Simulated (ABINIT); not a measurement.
# Optical-spectrum calculation, with input and output: ZrS (part 1 of 2)

The run: optical-spectrum calculation of ZrS (Fm-3m, 2 atoms in the cell). Method and program: Kohn-Sham DFT of a periodic cell, LDA, PseudoDojo NC SR LDA v0.4.1 standard, no spin polarisation (ABINIT 10.8.3).

The structure derives from an entry of the Crystallography Open Database.

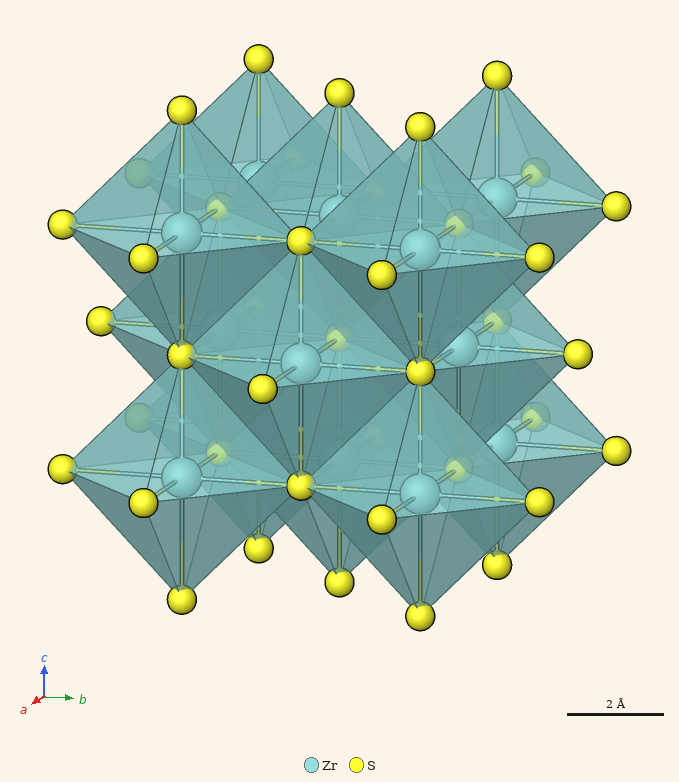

*The structure as given in the input (polyhedral view of the cell 4 times as large as that of the calculation, set on its symmetry axes, seen slightly off an axis; polyhedra are completed across the faces of the cell). An atom can appear more than once, as a periodic image.*

## Input
```
# Datasets
ndtset 3

# Pseudopotentials
pp_dirpath "./"
pseudos "Zr.upf, S.upf"

# Structure
acell 7.0152503259 7.0152503259 7.0152503259
rprim
     0.0000000000     0.7071067812     0.7071067812
     0.7071067812     0.0000000000     0.7071067812
     0.7071067812     0.7071067812     0.0000000000
ntypat 2
znucl 40 16
natom 2
typat 1 2
xred
            0.0            0.0            0.0
            1/2            1/2            1/2

# Plane-wave basis
ecut 707.496042 eV

# k points
ngkpt 6 6 6
nshiftk 4
shiftk
     0.5000000000     0.5000000000     0.5000000000
     0.5000000000     0.0000000000     0.0000000000
     0.0000000000     0.5000000000     0.0000000000
     0.0000000000     0.0000000000     0.5000000000
istwfk *1

# Exchange and correlation
ixc 7

# Bands and occupations
occopt 3
tsmear 0.05 eV

# SCF cycle
nstep 80

# Output
iomode 3
prteig 0
prtebands 0

# Dataset 1: ground state
nband1 13
tolvrs1 1.0e-12
prtden1 1
prtwf1 0
kptopt1 1

# Dataset 2: empty bands at fixed density
iscf2 -3
getden2 1
nband2 21
nbdbuf2 4
tolwfr2 1.0e-12
nstep2 120
prtden2 0
kptopt2 1

# Dataset 3: wave functions and velocity matrix elements in the full zone
optdriver3 8
wfk_task3 "wfk_optics_fullbz"
getwfk3 2
nband3 17
kptopt3 1
prtevk3 1
inclvkb3 2
```

## File optic.abi
```
&FILES
 ddkfile_1 = 'runo_DS3_1_EVK.nc',
 ddkfile_2 = 'runo_DS3_2_EVK.nc',
 ddkfile_3 = 'runo_DS3_3_EVK.nc',
 wfkfile = 'runo_DS3_WFK.nc'
/
&PARAMETERS
 broadening = 0.003675,
 domega = 0.002,
 maxomega = 0.8,
 scissor = 0.000000,
 tolerance = 0.002
/
&COMPUTATIONS
 num_lin_comp = 1,
 lin_comp = 11,
 num_nonlin_comp = 0
/
```

Run on 1 thread of Arm Neoverse V2, 24 GiB of memory available, shared host.

Run as:
```bash
abinit run.abi > log 2>&1
optic optic.abi > optic.log 2>&1
```

## Output
```
.Version 10.8.3 of ABINIT
 DATASET    1 : space group Fm -3 m (#225); Bravais cF (face-center cubic)
================================================================================
 Values of the parameters that define the memory need for DATASET  1.
     intxc =       0    ionmov =       0      iscf =       7    lmnmax =       6
     lnmax =       6     mgfft =      36  mpssoang =       3    mqgrid =    3001
     natom =       2  nloc_mem =       1    nspden =       1   nspinor =       1
    nsppol =       1      nsym =      48    n1xccc =    2501    ntypat =       2
    occopt =       3   xclevel =       1
       mpw =        1560          nfft =       46656          nkpt =          28
================================================================================
================================================================================

 DATASET    2 : space group Fm -3 m (#225); Bravais cF (face-center cubic)
================================================================================
 Values of the parameters that define the memory need for DATASET  2.
     intxc =       0    ionmov =       0      iscf =      -3    lmnmax =       6
     lnmax =       6     mgfft =      36  mpssoang =       3    mqgrid =    3001
     natom =       2  nloc_mem =       1    nspden =       1   nspinor =       1
    nsppol =       1      nsym =      48    n1xccc =    2501    ntypat =       2
    occopt =       3   xclevel =       1
       mpw =        1560          nfft =       46656          nkpt =          28
================================================================================
================================================================================

 DATASET    3 : space group Fm -3 m (#225); Bravais cF (face-center cubic)
================================================================================
 Values of the parameters that define the memory need for DATASET  3.
     intxc =       0    ionmov =       0      iscf =       7    lmnmax =       6
     lnmax =       6     mgfft =      36  mpssoang =       3    mqgrid =    3001
     natom =       2  nloc_mem =       1    nspden =       1   nspinor =       1
    nsppol =       1      nsym =      48    n1xccc =    2501    ntypat =       2
    occopt =       3   xclevel =       1
       mpw =        1560          nfft =       46656          nkpt =          28
================================================================================
================================================================================

--------------------------------------------------------------------------------
------------- Echo of variables that govern the present computation ------------
--------------------------------------------------------------------------------
 -outvars: echo values of preprocessed input variables --------
            acell      7.0152503259E+00  7.0152503259E+00  7.0152503259E+00 Bohr
              amu      9.12240000E+01  3.20660000E+01
             ecut      2.60000000E+01 Hartree
           getden1          0
           getden2          1
           getden3          0
           getwfk1          0
           getwfk2          0
           getwfk3          2
             iscf1          7
             iscf2         -3
             iscf3          7
              ixc           7
           jdtset        1    2    3
         kptrlatt        6   -6    6     -6    6    6     -6   -6    6
          kptrlen      5.95263729E+01
            natom           2
            nband1         13
            nband2         21
            nband3         17
           nbdbuf1          0
           nbdbuf2          4
           nbdbuf3          0
           ndtset           3
            ngfft          36      36      36
             nkpt          28
            nstep1         80
            nstep2        120
            nstep3         80
             nsym          48
           ntypat           2
           occopt           3
        optdriver1          0
        optdriver2          0
        optdriver3          8
           prtden1          1
           prtden2          0
           prtden3          1
        prtebands           0
           prteig           0
           prtevk1          0
           prtevk2          0
           prtevk3          1
            prtwf1          0
            prtwf2          1
            prtwf3          1
            rprim      0.0000000000E+00  7.0710678120E-01  7.0710678120E-01
                       7.0710678120E-01  0.0000000000E+00  7.0710678120E-01
                       7.0710678120E-01  7.0710678120E-01  0.0000000000E+00
           shiftk      5.00000000E-01  5.00000000E-01  5.00000000E-01
          spgroup         225
           tolvrs1     1.00000000E-12
           tolvrs2     0.00000000E+00
           tolvrs3     0.00000000E+00
           tolwfr1     0.00000000E+00
           tolwfr2     1.00000000E-12
           tolwfr3     0.00000000E+00
           tsmear      1.83746611E-03 Hartree
            typat      1  2
         wfk_task1          0
         wfk_task2          0
         wfk_task3          7
           xangst      0.0000000000E+00  0.0000000000E+00  0.0000000000E+00
                       2.6249999983E+00  2.6249999983E+00  2.6249999983E+00
            xcart      0.0000000000E+00  0.0000000000E+00  0.0000000000E+00
                       4.9605310773E+00  4.9605310773E+00  4.9605310773E+00
             xred      0.0000000000E+00  0.0000000000E+00  0.0000000000E+00
                       5.0000000000E-01  5.0000000000E-01  5.0000000000E-01
            znucl       40.00000   16.00000

================================================================================

 chkinp: Checking input parameters for consistency, jdtset=   1.

 chkinp: Checking input parameters for consistency, jdtset=   2.

 chkinp: Checking input parameters for consistency, jdtset=   3.

================================================================================
== DATASET  1 ==================================================================

--- !DatasetInfo
iteration_state: {dtset: 1, }
dimensions: {natom: 2, nkpt: 28, mband: 13, nsppol: 1, nspinor: 1, nspden: 1, mpw: 1560, }
cutoff_energies: {ecut:  26.0, pawecutdg:  -1.0, }
electrons: {nelect:   1.80000000E+01, charge:   0.00000000E+00, occopt:   3.00000000E+00, tsmear:   1.83746611E-03, }
meta: {optdriver: 0, ionmov: 0, optcell: 0, iscf: 7, paral_kgb: 0, }
...

 Exchange-correlation functional for the present dataset will be:
  LDA: Perdew-Wang 92 LSD fit to Ceperley-Alder data - ixc=7
  J.P.Perdew and Y.Wang, PRB 45, 13244 (1992)

 Real(R)+Recip(G) space primitive vectors, cartesian coordinates (Bohr,Bohr^-1):
 R(1)=  0.0000000  4.9605311  4.9605311  G(1)= -0.1007957  0.1007957  0.1007957
 R(2)=  4.9605311  0.0000000  4.9605311  G(2)=  0.1007957 -0.1007957  0.1007957
 R(3)=  4.9605311  4.9605311  0.0000000  G(3)=  0.1007957  0.1007957 -0.1007957
 Unit cell volume ucvol=  2.4412627E+02 bohr^3
 Angles (23,13,12)=  6.00000000E+01  6.00000000E+01  6.00000000E+01 degrees

 getcut: wavevector=  0.0000  0.0000  0.0000  ngfft=  36  36  36
         ecut(hartree)=     26.000   => boxcut(ratio)=   2.23567

 getcut : COMMENT -
  Note that boxcut > 2.2 ; recall that boxcut=Gcut(box)/Gcut(sphere) = 2
  is sufficient for exact treatment of convolution.
  Such a large boxcut is a waste : you could raise ecut
  e.g. ecut=   32.488407 Hartrees makes boxcut=2

--- Pseudopotential description ------------------------------------------------
- pspini: atom type   1  psp file is ./Zr.upf
  40.00000  12.00000  180309                  znucl, zion, pspdat
12 -1012 2 -1 1584                            pspcod,pspxc,lmax,lloc,mmax
     nproj     2     2     2

- pspini: atom type   2  psp file is ./S.upf
  16.00000   6.00000  180309                  znucl, zion, pspdat
12 -1012 2 -1 1132                            pspcod,pspxc,lmax,lloc,mmax
     nproj     2     2     2

   4.95389241E+02                                ecore*ucvol(ha*bohr**3)
--------------------------------------------------------------------------------

================================================================================

--- !BeginCycle
iteration_state: {dtset: 1, }
solver: {iscf: 7, nstep: 80, nline: 4, wfoptalg: 0, }
tolerances: {tolvrs: 1.00E-12, }
...

     iter   Etot(hartree)      deltaE(h)  residm     vres2
 ETOT  1  -61.821818706647    -6.182E+01 8.710E-02 6.466E+01
 ETOT  2  -61.848540032210    -2.672E-02 2.041E-02 3.812E+01
 ETOT  3  -61.855788854085    -7.249E-03 2.739E-03 1.956E-02
 ETOT  4  -61.855798306817    -9.453E-06 1.061E-03 6.145E-04
 ETOT  5  -61.855798443743    -1.369E-07 1.636E-03 7.770E-05
 ETOT  6  -61.855798459219    -1.548E-08 4.078E-03 1.609E-08
 ETOT  7  -61.855798459338    -1.197E-10 7.088E-04 4.893E-09
 ETOT  8  -61.855798459351    -1.229E-11 2.104E-03 2.771E-10
 ETOT  9  -61.855798459351     1.421E-13 2.405E-04 1.752E-11
 ETOT 10  -61.855798459349     1.620E-12 5.543E-04 1.550E-13

 At SCF step   10       vres2   =  1.55E-13 < tolvrs=  1.00E-12 =>converged.

 Cartesian components of stress tensor (hartree/bohr^3)
  sigma(1 1)=  3.47919013E-04  sigma(3 2)=  0.00000000E+00
  sigma(2 2)=  3.47919013E-04  sigma(3 1)=  0.00000000E+00
  sigma(3 3)=  3.47919013E-04  sigma(2 1)=  0.00000000E+00
```

The ABINIT run behind this (2 atoms in its input) took 57 s of wall time on one thread of Arm Neoverse V2. The machine was shared with other jobs, which can slow a run.
